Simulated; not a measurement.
## TaS$_{2}$: band-structure calculation (part 2 of 2)

Continued. System: TaS$_{2}$ (P6₃/mmc, 6 atoms in the cell). Method: DFT, PBEsol, PAW with the program's default frozen-core files, scalar-relativistic, no spin polarisation; cutoff 420 eV, 7×7×2 k-mesh, Fermi–Dirac smearing of 0.01 eV. The structure derives from an entry of the Crystallography Open Database. It belongs to a series of runs on one base structure; here: PAW files in place of LAPW.

Geometry of the input (Å; fractional positions):
```
3.3140  0.0000  0.0000
-1.6570  2.8700  0.0000
0.0000  0.0000  12.0970
Ta 0.0000  0.0000  0.2500
Ta 0.0000  0.0000  0.7500
S  0.3333  0.6667  0.1212
S  0.6667  0.3333  0.6212
S  0.3333  0.6667  0.3788
S  0.6667  0.3333  0.8788
```

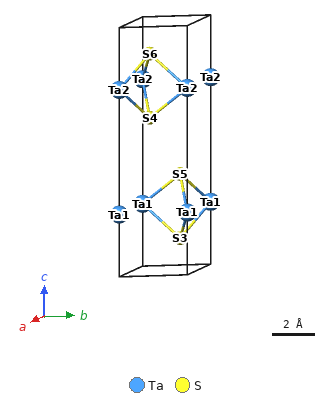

**Figure 1.** The input geometry (ball-and-stick view of the cell of the calculation, seen slightly off an axis; atoms are numbered from 1 in the order of the input).

## File dos.tsv, continued
```
1.400000	9.462615e-2	5.198995e1
1.600000	1.688235e-2	5.199940e1
1.800000	3.282804e-5	5.200000e1
2.000000	0.000000e0	5.200000e1
2.200000	0.000000e0	5.200000e1
2.400000	0.000000e0	5.200000e1
2.600000	5.595383e-2	5.200000e1
2.800000	2.692204e0	5.214160e1
3.000000	6.224735e0	5.304466e1
3.200000	8.897069e0	5.453193e1
3.400000	7.291670e0	5.636445e1
3.600000	5.440292e0	5.773044e1
3.800000	4.725573e0	5.854190e1
4.000000	5.774379e0	5.961522e1
4.200000	4.936295e0	6.080828e1
4.400000	2.375307e0	6.147341e1
4.600000	1.207030e0	6.183152e1
4.800000	3.794918e-1	6.197937e1
5.000000	0.000000e0	6.200000e1
5.200000	0.000000e0	6.200000e1
5.400000	0.000000e0	6.200000e1
5.600000	0.000000e0	6.200000e1
5.800000	0.000000e0	6.200000e1
6.000000	0.000000e0	6.200000e1
6.200000	0.000000e0	6.200000e1
6.400000	0.000000e0	6.200000e1
6.600000	0.000000e0	6.200000e1
6.800000	0.000000e0	6.200000e1
7.000000	0.000000e0	6.200000e1
7.200000	0.000000e0	6.200000e1
7.400000	0.000000e0	6.200000e1
7.600000	0.000000e0	6.200000e1
7.800000	0.000000e0	6.200000e1
8.000000	0.000000e0	6.200000e1
```

## File populations.tsv
```
# site	symbol	l	j	q
# orbitals = lowdin
# n_electrons = 50.000000
# spilling = 0.008354
0	Ta	0_5S	-	1.973056
0	Ta	0_6S	-	0.616747
0	Ta	1_5P	-	5.994818
0	Ta	2_5D	-	3.876477
1	Ta	0_5S	-	1.973056
1	Ta	0_6S	-	0.616747
1	Ta	1_5P	-	5.994818
1	Ta	2_5D	-	3.876477
2	S	0_3S	-	1.757985
2	S	1_3P	-	4.407037
3	S	0_3S	-	1.757985
3	S	1_3P	-	4.407037
4	S	0_3S	-	1.757985
4	S	1_3P	-	4.407037
5	S	0_3S	-	1.757985
5	S	1_3P	-	4.407037
```

## File rho_z.tsv
```
# z_ang	rho[e/angstrom^3]
# format = dft-planar-average/11
# lattice	3.314000785	0.000000000	0.000000000
# lattice	-1.657000392	2.870008868	0.000000000
# lattice	0.000000000	0.000000000	12.097000000
# sites	6
# site	73	0.000000000	0.000000000	3.024250000
# site	73	0.000000000	0.000000000	9.072750000
# site	16	0.000000000	1.913339245	1.466156400
# site	16	1.657000392	0.956669623	7.514656400
# site	16	0.000000000	1.913339245	4.582343600
# site	16	1.657000392	0.956669623	10.630843600
0.000000	5.312859e-2
0.149346	5.889092e-2
0.298691	7.699264e-2
0.448037	1.098673e-1
0.597383	1.597579e-1
0.746728	2.244753e-1
0.896074	2.927104e-1
1.045420	3.478769e-1
1.194765	3.807097e-1
1.344111	3.989881e-1
1.493457	4.183733e-1
1.642802	4.436101e-1
1.792148	4.631480e-1
1.941494	4.661202e-1
2.090840	4.642508e-1
2.240185	4.989004e-1
2.389531	6.012562e-1
2.538877	7.525510e-1
2.688222	8.926094e-1
2.837568	9.735147e-1
2.986914	9.989724e-1
3.136259	9.914173e-1
3.285605	9.414019e-1
3.434951	8.280323e-1
3.584296	6.740472e-1
3.733642	5.414583e-1
3.882988	4.741548e-1
4.032333	4.636517e-1
4.181679	4.667675e-1
4.331025	4.550374e-1
4.480370	4.307381e-1
4.629716	4.077920e-1
4.779062	3.906548e-1
4.928407	3.669857e-1
5.077753	3.228641e-1
5.227099	2.591789e-1
5.376444	1.907493e-1
5.525790	1.326412e-1
5.675136	9.140723e-2
5.824481	6.627365e-2
5.973827	5.455937e-2
6.123173	5.455937e-2
6.272519	6.627365e-2
6.421864	9.140723e-2
6.571210	1.326412e-1
6.720556	1.907493e-1
6.869901	2.591789e-1
7.019247	3.228641e-1
7.168593	3.669857e-1
7.317938	3.906548e-1
7.467284	4.077920e-1
7.616630	4.307381e-1
7.765975	4.550374e-1
7.915321	4.667675e-1
8.064667	4.636517e-1
8.214012	4.741548e-1
8.363358	5.414583e-1
8.512704	6.740472e-1
8.662049	8.280323e-1
8.811395	9.414019e-1
8.960741	9.914173e-1
9.110086	9.989724e-1
9.259432	9.735147e-1
9.408778	8.926094e-1
9.558123	7.525510e-1
9.707469	6.012562e-1
9.856815	4.989004e-1
10.006160	4.642508e-1
10.155506	4.661202e-1
10.304852	4.631480e-1
10.454198	4.436101e-1
10.603543	4.183733e-1
10.752889	3.989881e-1
10.902235	3.807097e-1
11.051580	3.478769e-1
11.200926	2.927104e-1
11.350272	2.244753e-1
11.499617	1.597579e-1
11.648963	1.098673e-1
11.798309	7.699264e-2
11.947654	5.889092e-2
```

## File v_z.tsv
```
# z_ang	v_es[eV]	v_tot[eV]
# format = dft-planar-average/11
# xc	pbesol
# density_cutoff_ev	1680
# datasets	Ta=:simpson_from_first_knot:soft:shift=-1016877	S=:simpson_from_first_knot:soft:shift=-322627
# lattice	3.314000785	0.000000000	0.000000000
# lattice	-1.657000392	2.870008868	0.000000000
# lattice	0.000000000	0.000000000	12.097000000
# sites	6
# site	73	0.000000000	0.000000000	3.024250000
# site	73	0.000000000	0.000000000	9.072750000
# site	16	0.000000000	1.913339245	1.466156400
# site	16	1.657000392	0.956669623	7.514656400
# site	16	0.000000000	1.913339245	4.582343600
# site	16	1.657000392	0.956669623	10.630843600
0.000000	1.478824e1	8.775766e0
0.149346	1.467975e1	8.528594e0
0.298691	1.432782e1	7.747297e0
0.448037	1.366165e1	6.424805e0
0.597383	1.250556e1	4.479669e0
0.746728	1.057279e1	1.688944e0
0.896074	8.059801e0	-1.655919e0
1.045420	5.750090e0	-4.763325e0
1.194765	4.190422e0	-7.105066e0
1.344111	3.306320e0	-8.628487e0
1.493457	2.823532e0	-9.477315e0
1.642802	2.604249e0	-9.760375e0
1.792148	2.674308e0	-9.534983e0
1.941494	3.095153e0	-8.941261e0
2.090840	3.503355e0	-8.540168e0
2.240185	3.207845e0	-9.035784e0
2.389531	1.738307e0	-1.088287e1
2.538877	-6.569859e-1	-1.374161e1
2.688222	-3.287063e0	-1.679365e1
2.837568	-5.438751e0	-1.923685e1
2.986914	-6.487957e0	-2.042266e1
3.136259	-6.129778e0	-2.001704e1
3.285605	-4.466410e0	-1.813753e1
3.434951	-1.987595e0	-1.529533e1
3.584296	6.157215e-1	-1.223508e1
3.733642	2.622498e0	-9.790729e0
3.882988	3.485980e0	-8.634493e0
4.032333	3.341860e0	-8.671952e0
4.181679	2.850876e0	-9.257749e0
4.331025	2.594216e0	-9.710666e0
4.480370	2.684278e0	-9.683412e0
4.629716	3.026486e0	-9.130119e0
4.779062	3.683396e0	-7.959668e0
4.928407	4.868974e0	-6.042790e0
5.077753	6.830484e0	-3.284227e0
5.227099	9.345123e0	3.791371e-2
5.376444	1.164348e1	3.191447e0
5.525790	1.316456e1	5.546287e0
5.675136	1.404031e1	7.152732e0
5.824481	1.453786e1	8.207245e0
5.973827	1.476151e1	8.715127e0
6.123173	1.476151e1	8.715127e0
6.272519	1.453786e1	8.207245e0
6.421864	1.404031e1	7.152732e0
6.571210	1.316456e1	5.546287e0
6.720556	1.164348e1	3.191447e0
6.869901	9.345123e0	3.791371e-2
7.019247	6.830484e0	-3.284227e0
7.168593	4.868974e0	-6.042790e0
7.317938	3.683396e0	-7.959668e0
7.467284	3.026486e0	-9.130119e0
7.616630	2.684278e0	-9.683412e0
7.765975	2.594216e0	-9.710666e0
7.915321	2.850876e0	-9.257749e0
8.064667	3.341860e0	-8.671952e0
8.214012	3.485980e0	-8.634493e0
8.363358	2.622498e0	-9.790729e0
8.512704	6.157215e-1	-1.223508e1
8.662049	-1.987595e0	-1.529533e1
8.811395	-4.466410e0	-1.813753e1
8.960741	-6.129778e0	-2.001704e1
9.110086	-6.487957e0	-2.042266e1
9.259432	-5.438751e0	-1.923685e1
9.408778	-3.287063e0	-1.679365e1
9.558123	-6.569859e-1	-1.374161e1
9.707469	1.738307e0	-1.088287e1
9.856815	3.207845e0	-9.035784e0
10.006160	3.503355e0	-8.540168e0
10.155506	3.095153e0	-8.941261e0
10.304852	2.674308e0	-9.534983e0
10.454198	2.604249e0	-9.760375e0
10.603543	2.823532e0	-9.477315e0
10.752889	3.306320e0	-8.628487e0
10.902235	4.190422e0	-7.105066e0
11.051580	5.750090e0	-4.763325e0
11.200926	8.059801e0	-1.655919e0
11.350272	1.057279e1	1.688944e0
11.499617	1.250556e1	4.479669e0
11.648963	1.366165e1	6.424805e0
11.798309	1.432782e1	7.747297e0
11.947654	1.467975e1	8.528594e0
```

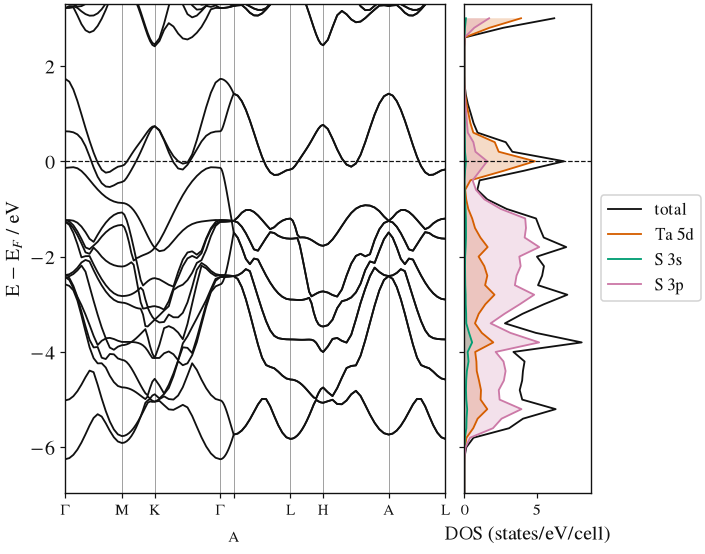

**Figure 2.** Band structure along Γ–M–K–Γ–A–L–H–A–L and density of states (projected on Löwdin-orthogonalised atomic shells), with energies from the Fermi level. Bands cross the Fermi level: a metal at this level of theory.

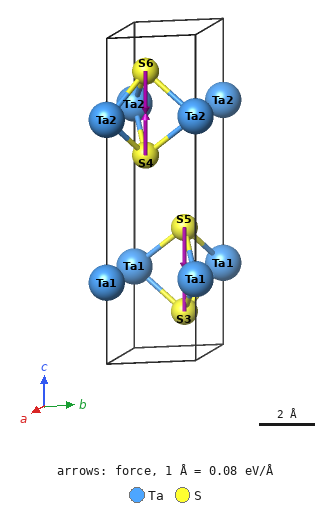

**Figure 3.** Forces on the atoms as pink arrows (ball-and-stick view of the cell of the calculation, seen slightly off an axis; atoms are numbered from 1 in the order of the input). The largest act on all 4 S atoms (0.13 eV/Å). The geometry is not a stationary point of this energy.

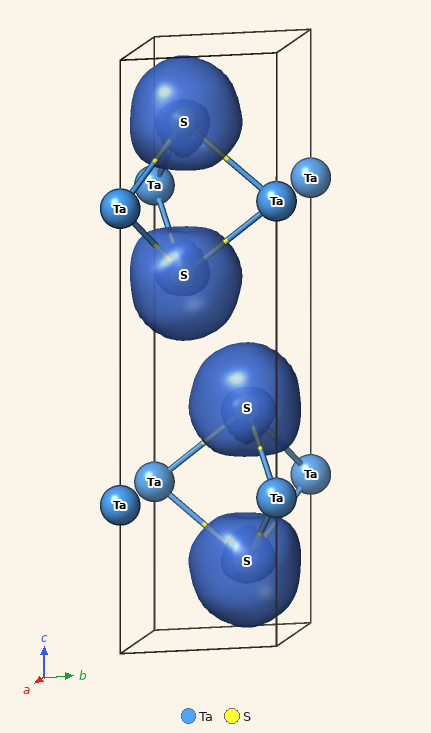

**Figure 4.** Isosurface of the ELF at 0.7 (blue), seen slightly off an axis. Core shells and regions of very low density are left out. Sticks mark near contacts. The outline is the cell set on symmetry axes. Values along some short contacts: Ta–S (2.47 Å): the ELF is about 0.45 at the midpoint. In a PAW calculation such maps are meaningful between the atoms, not at the nuclei.

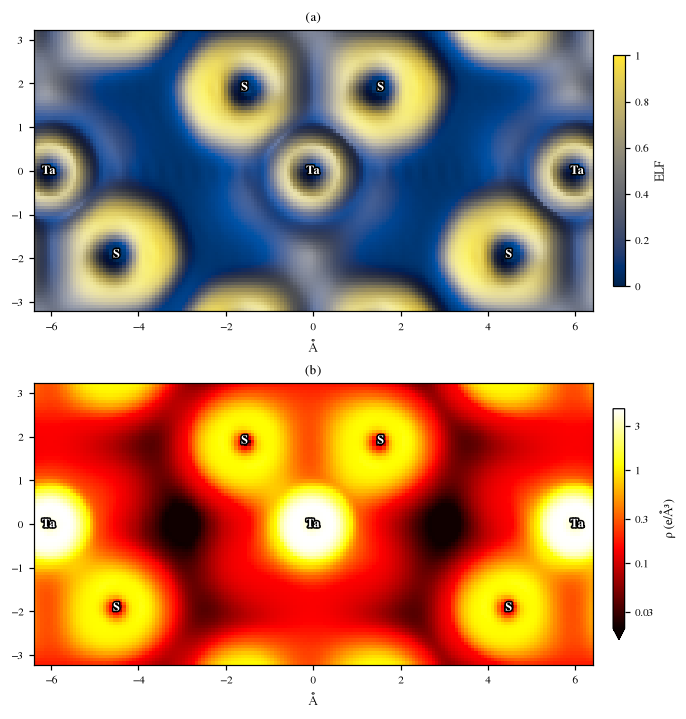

**Figure 5.** (a) electron localisation function; (b) valence charge density (pseudo) on the (110) plane of the conventional cell. Ta–S (2.47 Å): ρ at the midpoint is about 0.54 e/Å³; the ELF is about 0.45 at the midpoint. Away from the nuclei the density in this plane falls to 0.01 e/Å³ at its lowest. The strong features right at Ta lie inside the PAW spheres (semicore, d or f shells) and say nothing about bonding.

## Results in brief

- outcome: converged
- space group (tolerance 0.01 Å): P6₃/mmc (194)
- electrons treated: 50
- free energy: −23159.2801 eV
- Fermi energy: 9.601 eV
- pressure: −1.50 GPa
- field gradient V_zz (10²¹ V/m²): Ta −16.94, Ta −16.94, S −3.55, S −3.55, S −3.55, S −3.55
- electronic character: metal
- largest force (length of the vector): 0.129 eV/Å
- wall time: 30 s (CPU time 59 s)
- peak memory: 0.49 GiB

## Notes

The program warns: the field gradients leave out spin–orbit coupling. Spin–orbit coupling is left out, which matters for Ta.

Hardware used: 2 threads of Arm Neoverse V2. The host was shared with other jobs. The program was a development build.
